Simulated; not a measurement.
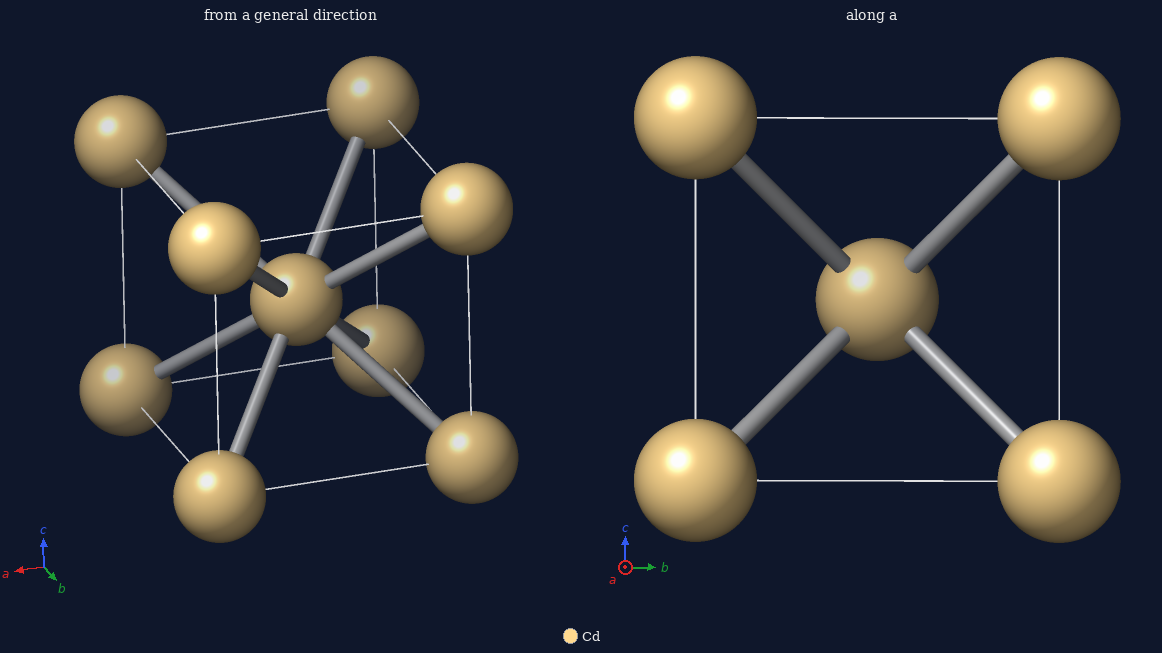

Structure drawing (ball-and-stick), viewed from a general direction and along the a axis. The frame is the drawn cell (a repeat of the simulation cell); atoms at its boundary are shown with their periodic copies.

Cell constants: a = 3.451 Å, b = 3.508 Å, c = 3.499 Å, α = 90.14°, β = 88.82°, γ = 89.39°.

Question: What is the number of atoms per cell?

Answer: 2 (cadmium), counting shared atoms by their share.

Question: What is Cd bonded to?

Answer: Each Cd has eight Cd in a cubic arrangement at about 3.0 Å.

Question: How do the bonded atoms link up through the crystal?

Answer: The bonds build a three-dimensional framework.

Question: Which symmetric structure lies closest to this one?

Answer: Strictly the space group is P-1 (No. 2, within 0.01 Å). It is a distorted form of a body-centred cubic structure, space group Im-3m (No. 229) within 0.25 Å: body-centred cubic (W type).

The structure was taken from a structure listed in the Materials Project. The cell was then strained or its atoms displaced on purpose. A calculation with the program used it as input.

Time and hardware: the PBEsol single point behind this took 38 s on one thread (processor not recorded). Command: `dft run input.yaml --threads 1 --pin off --max-ram 1331MiB --backend cpu --events-out ev --progress --plain --runs-dir out`. The program was a development build.
